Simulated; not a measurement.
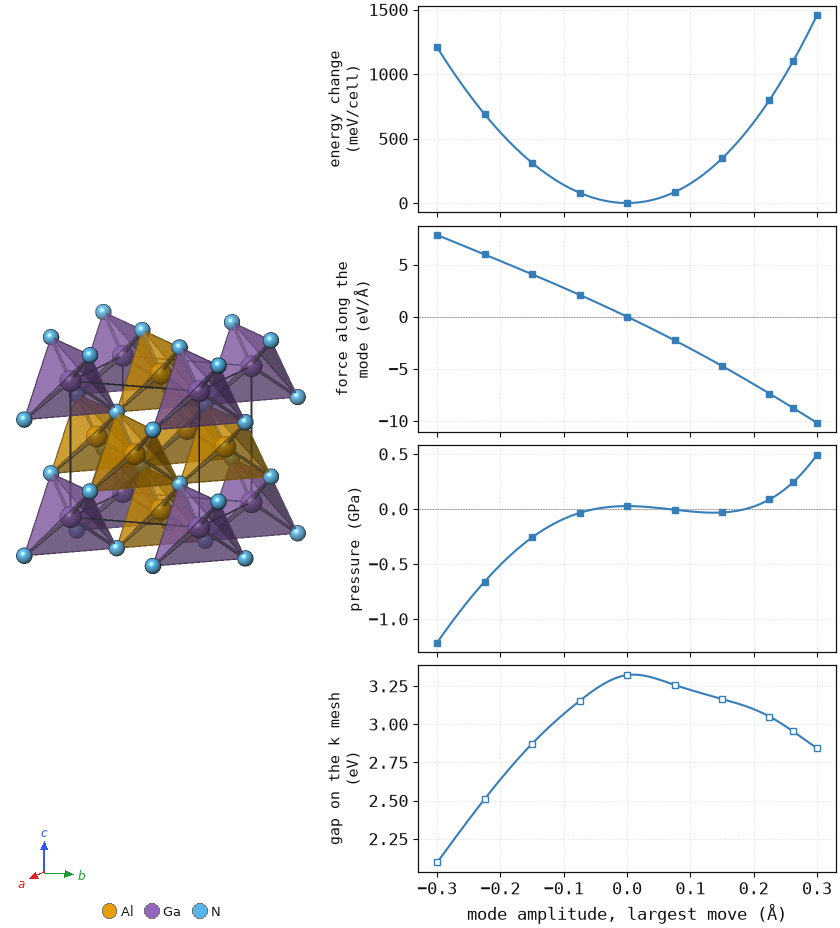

Plotted: energy change, force along the mode, pressure and gap on the k mesh against mode amplitude for Al₃GaN₄, space group P-43m (No. 215). The cell is drawn beside the plot.

The given structure:
```yaml
crystal:
  lattice:
    - [4.40699, 0.00000, 0.00000]
    - [0.00000, 4.40699, 0.00000]
    - [0.00000, 0.00000, 4.40699]
  atoms:
    - { symbol: Al, position: [0.50000, 0.50000, 0.00000] }
    - { symbol: Al, position: [0.50000, 0.00000, 0.50000] }
    - { symbol: Al, position: [0.00000, 0.50000, 0.50000] }
    - { symbol: Ga, position: [0.00000, 0.00000, 0.00000] }
    - { symbol: N, position: [0.74471, 0.74471, 0.25529] }
    - { symbol: N, position: [0.74471, 0.25529, 0.74471] }
    - { symbol: N, position: [0.25529, 0.74471, 0.74471] }
    - { symbol: N, position: [0.25529, 0.25529, 0.25529] }
```

Displacement pattern for amplitude 1 (x, y, z for each atom, in the order of the cell):
```json
{"atom": "Al1", "x": "-0.20", "y": "-0.20", "z": "-0.69"}
{"atom": "Al2", "x": "-0.20", "y": "-0.69", "z": "-0.20"}
{"atom": "Al3", "x": "-0.69", "y": "-0.20", "z": "-0.20"}
{"atom": "Ga4", "x": "0.58", "y": "0.58", "z": "0.58"}
{"atom": "N5", "x": "-0.19", "y": "-0.19", "z": "-0.59"}
{"atom": "N6", "x": "-0.19", "y": "-0.59", "z": "-0.19"}
{"atom": "N7", "x": "-0.59", "y": "-0.19", "z": "-0.19"}
{"atom": "N8", "x": "0.20", "y": "0.20", "z": "0.20"}
```

Computed with an electronic-structure code: a normal mode of the cell frozen into a crystal at growing amplitude, by plane-wave density functional theory with PAW datasets, free energies less that of the undisturbed cell, pressure positive in compression; scalar-relativistic. Level: PBEsol, no spin polarisation.

- wave cutoff: 420 eV
- k mesh: 6×6×6
- occupations: Gaussian
- smearing width: 0.05 eV
- k shift: (0, 0, 0) (mesh steps)
- start: relaxed

Is the given structure stable along this path?

Yes: the energy rises on both sides of the starting structure, which is therefore a minimum along this path.

How does the force along the mode vary with mode amplitude?

It falls from 7.8 eV/Å at mode amplitude −0.3000 Å to −10.2 eV/Å at 0.3000 Å, and changes sign near 0.000 Å.

Run times: 10 of the runs behind this (PBEsol single point; inputs of 8 atoms) needed 4.4 to 14 s of wall time each (median 8.2 s), on 2 threads of AMD EPYC (Zen 3) or Arm Neoverse V1. Launch command: `dft run input.yaml --threads 2 --pin off --max-ram 5120MiB --backend cpu --events-out ev --progress --plain --runs-dir out`. The hosts were shared, and the program was a development build.
